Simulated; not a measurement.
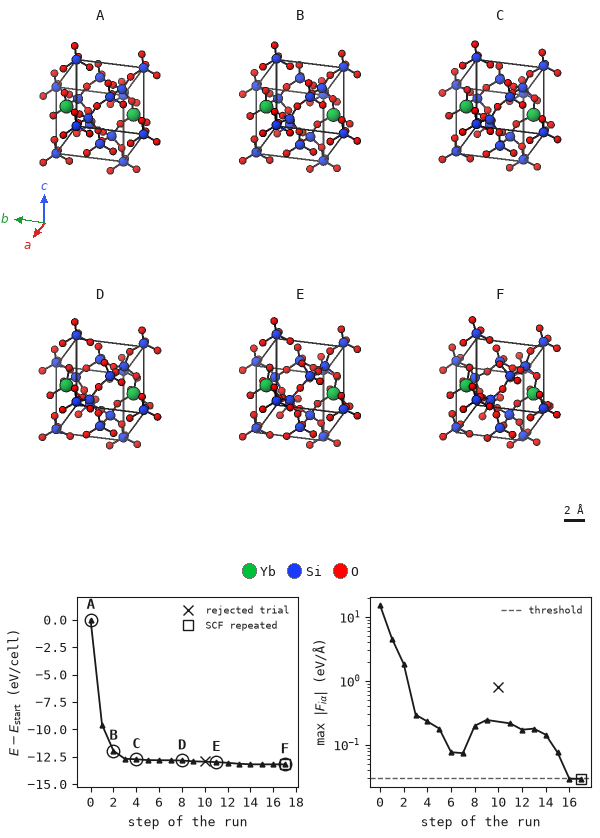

Frames of a relaxation of a defect cell of composition YbSi7O16, marked on the history of the run. The picture is a ball-and-stick view of the cell of the calculation, seen from a free direction.

All numbers below come from an electronic-structure code, DFT PBE+U, scalar-relativistic, plane waves, PAW. (plane-wave cutoff 420 eV; k-point mesh 2 × 2 × 2; occupations gaussian; smearing width 0.02 eV; mesh shifted by (0.5, 0.5, 0.5); U Yb 6.0 eV; collinear spin; atoms relaxed in a fixed cell; force threshold 0.03 eV/Å; at most 40 steps)

Q: What happens along the run?

A: The largest moves, 1.05 Å, are those of O atoms. Largest moves by element: O 1.05 Å, Si 0.56 Å, Yb 0.01 Å. The cell doesn't change. Some distances before and after: O–Yb 1.626 → 2.085 Å, O–Si 1.626 → 1.647 Å, O–Si 1.626 → 1.607 Å. Among the angles between lasting bonds that change: Yb–O–Si 146.8° → 123.5°, Yb–O–Si 146.8° → 123.8°, Si–O–Si 146.8° → 153.2°. After 15 accepted moves (17 points after the start) the energy has fallen by 13.186 eV per cell of the calculation. The largest force component goes from 15 to 0.029 eV/Å. The line search rejected the trial step at point 10 of the run, counted from 0. 1 step only repeated the SCF at the same geometry. The run may lie on a higher electronic state than the lowest, so the end point isn't shown to be the ground-state structure. The run took 2.7 min on 8 threads of Arm Neoverse V2, on a shared host, peak memory 1.2 GiB. From step 0 to 2: O atoms move most (0.36 Å), energy −11.947 eV per cell of the calculation. From step 2 to 4: O atoms move most (0.21 Å), energy −0.775 eV per cell of the calculation. From step 4 to 8: O atoms move most (0.38 Å), energy −0.111 eV per cell of the calculation. From step 8 to 11: O atoms move most (0.30 Å), energy −0.144 eV per cell of the calculation. From step 11 to 17: O atoms move most (0.35 Å), energy −0.208 eV per cell of the calculation.

| step | E − E(0), meV/atom | largest force component, eV/Å | note |
| --- | --- | --- | --- |
| 0 | 0.00 | 15.1940 |  |
| 1 | -398.60 | 4.5898 |  |
| 2 | -497.78 | 1.8288 |  |
| 3 | -528.36 | 0.2947 |  |
| 4 | -530.09 | 0.2307 |  |
| 5 | -533.21 | 0.1786 |  |
| 6 | -533.68 | 0.0762 |  |
| 7 | -533.87 | 0.0735 |  |
| 8 | -534.72 | 0.1972 |  |
| 9 | -537.91 | 0.2439 |  |
| 10 | -537.43 | 0.7922 | rejected |
| 11 | -540.74 | 0.2153 |  |
| 12 | -543.51 | 0.1714 |  |
| 13 | -547.15 | 0.1782 |  |
| 14 | -549.31 | 0.1433 |  |
| 15 | -549.40 | 0.0755 |  |
| 16 | -549.42 | 0.0292 |  |
| 17 | -549.42 | 0.0292 | same geometry, SCF repeated |

Limits of the set-up: the periodic images lie only 7.1 Å apart, so the values are limited by the cell's size.
